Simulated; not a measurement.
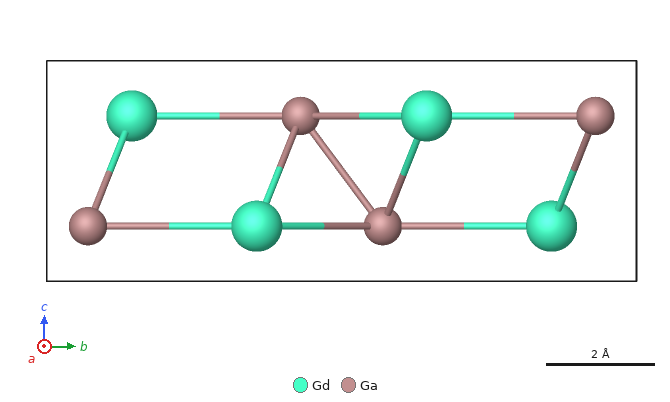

Structure drawing (ball-and-stick), viewed along the a axis. The outline marks the conventional unit cell.

Cell parameters: a = 4.20 Å, b = 10.93 Å, c = 4.09 Å, α = 90.00°, β = 90.00°, γ = 90.00°.

Sticks join Ga–Ga up to 2.85 Å, Ga–Gd up to 3.40 Å (cut-off distances).

The composition is GdGa.

State the lattice type.

Answer. Base-centred orthorhombic.

Describe the bonded network.

Answer. The bonds build a three-dimensional framework.

The starting point was a structure listed in the Materials Project. The cell was then strained or its atoms displaced on purpose. A calculation with the program used it as input.

At this level of theory the cell isn't at rest (compressed, at 4 GPa), so its distances can differ from those at equilibrium, the more so the softer the solid.

The run behind this (4 atoms in its input) needed 16 s of wall time on 2 threads of AMD EPYC 7B13 (Zen 3), with a peak memory of 0.7 GiB. The host was shared, so the time is rough. The program was a development build.
